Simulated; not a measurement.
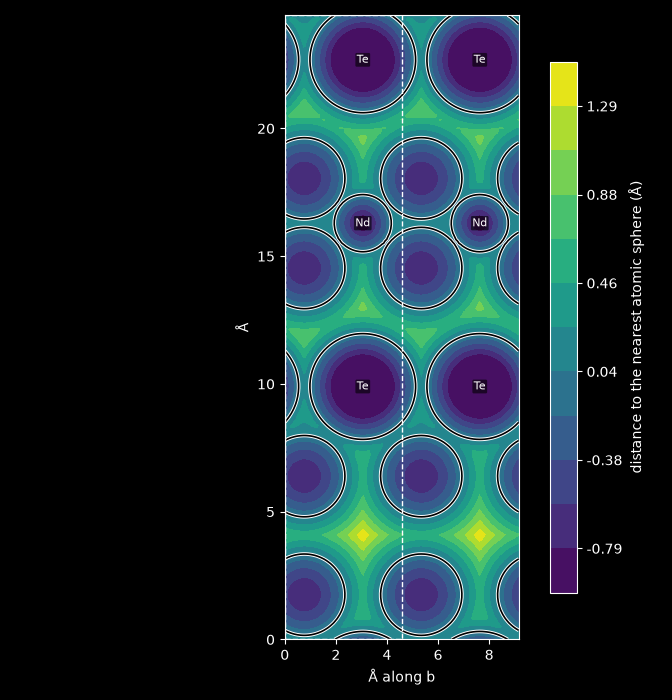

Map of the distance to the nearest atomic sphere in KNdTe2 (R-3m), computed on the section x = 0.333 (parallel to b and c; the dashed line is one cell). The black line marks the spheres' surfaces; positive values are empty space; unlabelled circles belong to atoms above or below the section.

The atoms' radii are Shannon crystal radii (six-coordinate where tabulated): Nd 1.12 Å, Te 2.07 Å. The K atoms were taken out first, so the holes are those of the remaining framework.

The cell is taken from the input geometry of an electronic-structure calculation (not necessarily at equilibrium).

```xyz
12
Lattice="4.5783 0.0000 0.0000 -2.2891 3.9649 0.0000 0.0000 0.0000 24.4390" Properties=species:S:1:pos:R:3 pbc="T T T"
Nd    0.0000    0.0000    0.0000
Te    0.0000    0.0000    6.3920
Te    2.2891    1.3216    1.7543
K     0.0000    2.6433    4.0732
Nd    2.2891    1.3216    8.1463
Te    2.2891    1.3216   14.5383
Te    0.0000    2.6433    9.9006
K     0.0000    0.0000   12.2195
Nd    0.0000    2.6433   16.2927
Te    0.0000    2.6433   22.6847
Te    0.0000    0.0000   18.0470
K     2.2891    1.3216   20.3658
```

Where is the largest hole in this section, and how large is it?

At 0.333, 0.667, 0.167 (fractional), where the distance reaches 1.45 Å; it is enclosed by 6 Te in an octahedral arrangement. It is the largest hole of the crystal.

How much of the crystal lies outside the spheres?

About 46 % of the cell's volume, and 44 % of this section's area.

What can pass through?

The largest sphere that fits anywhere has a diameter of 2.89 Å; the largest that can travel through the crystal, about 1.8 Å.

The calculation behind this (8 atoms in its input) needed 4.3 min (wall time) on 2 threads (processor not recorded). The program was a development build.
